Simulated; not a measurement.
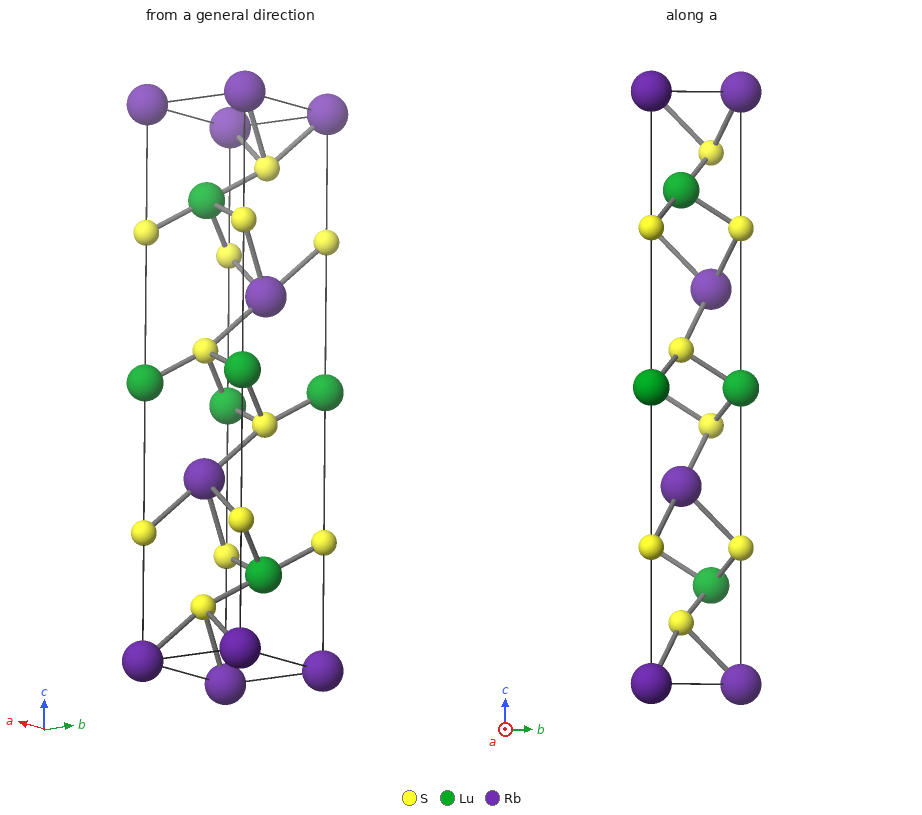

Ball-and-stick drawing of the structure, looking from a general direction and along the a axis. The edges of the drawn cell (a repeat of the simulation cell) are marked.

The box has a = 3.99 Å, b = 4.01 Å, c = 22.84 Å, α = 90.21°, β = 90.57°, γ = 120.43°.

> Determine the stoichiometry.

RbLuS2. The cell holds 3 Rb, 3 Lu, 6 S, counting shared atoms by their share.

> Does the bonding give isolated units, chains, sheets or a framework?

With all bonds counted the structure is a three-dimensional framework. Leaving out the bonds to Rb, what remains is LuS2 layers parallel to (001).

The model was built from a measured structure from the Crystallography Open Database. The cell was then strained or its atoms displaced on purpose. It was run through an electronic-structure code as a DFT input.

Timing: the run behind this (4 atoms in its input) took 6.9 min of wall time on one thread of Arm Neoverse V2, with a peak memory of 2.8 GiB. The host was shared, so the time is rough. The program was a development build.
